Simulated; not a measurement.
System: TaNO.

```
CELL_PARAMETERS angstrom
12.98620 0.00000 0.00000
0.00000 3.89090 0.00000
-2.01263 0.00000 6.41719
ATOMIC_POSITIONS crystal
Ta 0.10279 0.50000 0.20760
Ta 0.60279 0.00000 0.20760
Ta 0.39721 0.00000 0.79240
Ta 0.89721 0.50000 0.79240
Ta 0.31029 0.00000 0.19477
Ta 0.81029 0.50000 0.19477
Ta 0.18971 0.50000 0.80523
Ta 0.68971 0.00000 0.80523
N 0.25950 0.50000 0.14821
N 0.75950 0.00000 0.14821
N 0.24050 0.00000 0.85179
N 0.74050 0.50000 0.85179
N 0.44546 0.00000 0.13675
N 0.94546 0.50000 0.13675
N 0.05454 0.50000 0.86325
N 0.55454 0.00000 0.86325
O 0.13382 0.00000 0.21104
O 0.63382 0.50000 0.21104
O 0.36618 0.50000 0.78896
O 0.86618 0.00000 0.78896
O 0.35975 0.00000 0.49327
O 0.85975 0.50000 0.49327
O 0.14025 0.50000 0.50673
O 0.64025 0.00000 0.50673
```

Space group C2/m; computed pressure about 3 GPa in this cell.

Method: DFT, PBE, plane-wave PAW, default files, scalar-relativistic.

**Predict the valence pseudo-density and electron localisation function between the atoms.**

Ta–N (1.91 Å): the density is about 1.2 e/Å³ at the midpoint; the ELF peaks at about 0.85 in the valence shell of N, 0.6 Å from its nucleus, and is about 0.35 at the midpoint.
Ta–O (1.92 Å): ρ at the midpoint is about 1 e/Å³; the ELF peaks at about 0.80 in the valence shell of O, 0.6 Å from its nucleus, and drops to about 0.25 between the two atoms (no shared electron pair shows on this line).
Ta–N (1.95 Å): ρ at the midpoint is about 1.1 e/Å³; the ELF peaks at about 0.85 in the valence shell of N, 0.6 Å from its nucleus, and is about 0.30 at the midpoint.
Ta–N (2.21 Å): the density is about 0.57 e/Å³ at the midpoint; the ELF peaks at about 0.85 in the valence shell of N, 0.7 Å from its nucleus, and is about 0.20 at the midpoint: no localised pair shows between them.

**Does the calculation give a band gap?**

It is gapped, with a Kohn–Sham gap of 2.2 eV on the k-point mesh (the band edges may lie off the mesh, which would make the gap smaller).

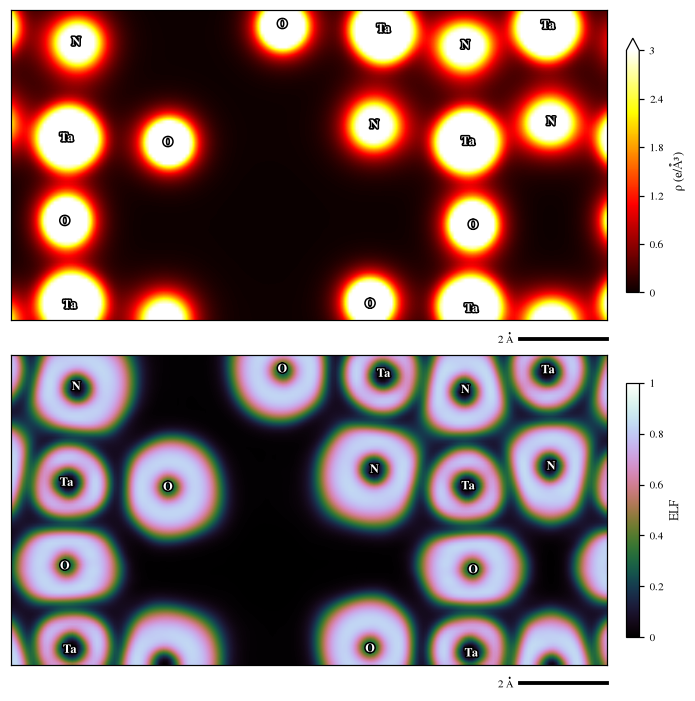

Computed valence pseudo-density and electron localisation function on the (010) plane of the conventional cell, in this order. 

Run time: the run behind this (12 atoms in its input) needed 31 s (wall time) on 4 threads of Intel Xeon 6975P-C (Granite Rapids), with a peak memory of 1.2 GiB. Command: `dft run input.yaml --threads 4 --pin off --max-ram 8192MiB --backend cpu --events-out ev --progress --plain --runs-dir out`. The host was shared with other jobs. The program was a development build.
